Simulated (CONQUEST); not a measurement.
## A series of single points on NaMgF3

System: NaMgF3 (Pm-3m, 5 atoms in the cell).
Method: Kohn-Sham DFT of a periodic cell, PBE, PseudoDojo NC PBE, no spin polarisation (CONQUEST 1.3).

The 7 runs differ only in the geometry, by an even scaling of the cell at fixed fractional positions. The structure derives from a Materials Project entry.

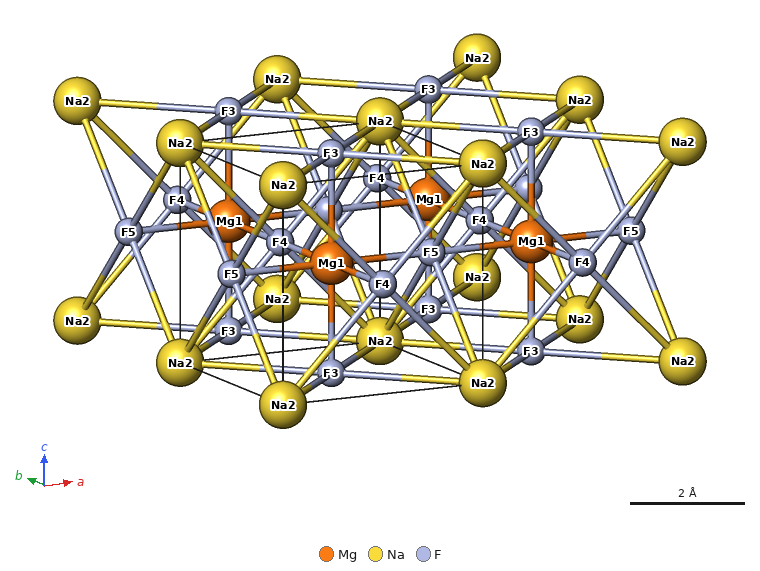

Figure 1. The structure of run 4 (ball-and-stick view of the cell of the calculation, repeated 2 × 2 × 1, seen at an oblique angle; atoms are numbered from 1 in the order of the input).

**Input of run 4**
```
IO.Title NaMgF3
IO.Coordinates coords.dat
IO.FractionalAtomicCoords T
IO.Iprint 2
IO.Iprint_init 1
General.NumberOfSpecies 3
General.PseudopotentialType hamann
AtomMove.TypeOfRun static
AtomMove.FullStress T
Grid.PointsAlongX 48
Grid.PointsAlongY 48
Grid.PointsAlongZ 48
DM.SolutionMethod diagon
Diag.MPMesh T
Diag.GammaCentred T
Diag.MPMeshX 7
Diag.MPMeshY 7
Diag.MPMeshZ 7
Diag.kT 0.00183747
minE.SCTolerance 1e-6
SC.MaxIters 100
IO.AtomChargeOutput T
%block ChemicalSpeciesLabel
1 24.310 Mg
2 22.990 Na
3 19.000 F
%endblock
```

Command:
```bash
Conquest
```

Lattice vectors (Å) and fractional positions of run 4:
```
   3.950839    0.000000    0.000000
   0.000000    3.950839    0.000000
   0.000000    0.000000    3.950839
Mg  0.500000  0.500000  0.500000
Na  0.000000  0.000000  0.000000
F   0.500000  0.500000  0.000000
F   0.500000  0.000000  0.500000
F   0.000000  0.500000  0.500000
```

Run 6 has the same physical settings and fractional positions; its lattice vectors (Å) are:
```
   4.002830    0.000000    0.000000
   0.000000    4.002830    0.000000
   0.000000    0.000000    4.002830
```

**Results, with one run withheld**

| run | volume per atom (Å³) | free energy per atom, from the lowest run given (meV) | pressure (GPa) | gap on the mesh (eV) |
| --- | --- | --- | --- | --- |
| 1 | 11.594 | 14.99 | 5.71 | 6.19 |
| 2 | 11.840 | 7.56 | 4.02 | 6.08 |
| 3 | 12.087 | 2.55 | 2.47 | 5.97 |
| 4 | 12.334 | 0.00 | 0.82 | 5.87 |
| 5 | 12.581 | 0.14 | −0.80 | 5.77 |
| 6 | 12.827 | ? | ? | ? |
| 7 | 13.074 | 5.99 | −3.06 | 5.59 |

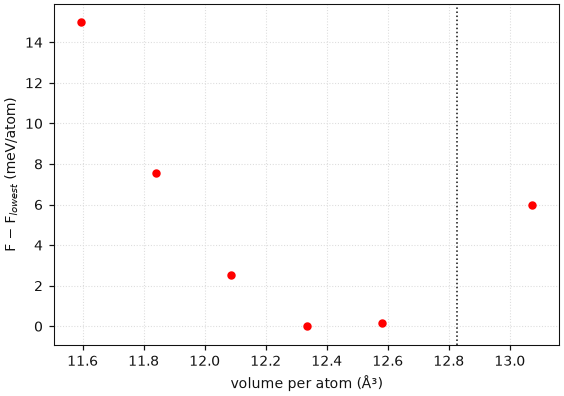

Figure 2. Free energy per atom of the runs given; the dotted line marks run 6.

What should run 6 give?

A cubic polynomial in V^(−2/3) (the Birch–Murnaghan form), fitted to the 6 runs given, misses them by at most 0.14 meV per atom. With x = V^(−2/3) − 0.18833 Å⁻², it reads F = 0.82156 + 857.17 x + 1.7901e+05 x² − 5.5561e+05 x³ (meV per atom). At run 6 it gives 2.03 meV per atom, and the run itself gives 2.27. The slope of the fit gives a pressure −dF/dV of −1.96 GPa there, and the run prints −1.87 GPa. The two needn't agree exactly: the fit is approximate, and the printed stress carries an error of its own. The fit has its minimum at 12.470 Å³ per atom, where V d²F/dV² gives 72.3 GPa: the bulk modulus at this level, since symmetry fixes the shape and the positions. The gap on the mesh goes, without turning, from 6.19 eV in run 1 to 5.59 eV in run 7; run 6 has 5.68 eV. These are gaps of this functional on this mesh, which can miss the band edges; they aren't the measured gap.

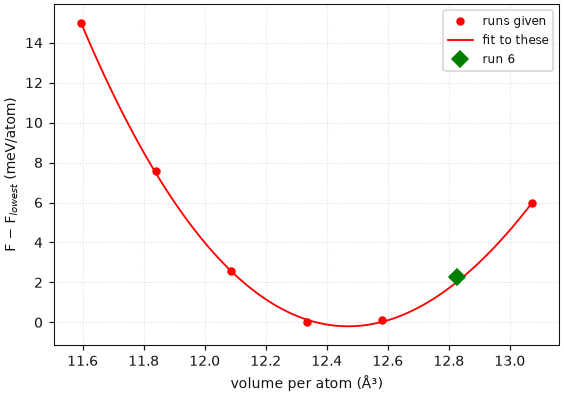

Figure 3. The fit and the withheld run.

**Some lines of the output (run 6)**
```
[...]
      Using Fermi-Dirac smearing
          DFT Total Energy                 :      -179.273507743554376 Ha
          DFT Total Energy                 :      -179.348344503942002 Ha
          DFT Total Energy                 :      -179.353521701171559 Ha
          DFT Total Energy                 :      -179.353630813229898 Ha
          DFT Total Energy                 :      -179.353637188352025 Ha
          DFT Total Energy                 :      -179.353638244828545 Ha
          DFT Total Energy                 :      -179.353638310079162 Ha
      |* DFT total energy        =      -179.353638310079162 Ha
    force: Average pressure:     -1.86881858 GPa
```

Notes: With a small basis of atomic orbitals these values can differ much from converged plane-wave results.

Run times: 7 timed runs behind this (PBE equation of state) took 3.3 to 3.7 min of wall time each (median 3.4 min), on one thread of Intel Xeon Platinum 8259CL (Skylake/Cascade Lake). The hosts were shared with other jobs, which can slow a run.
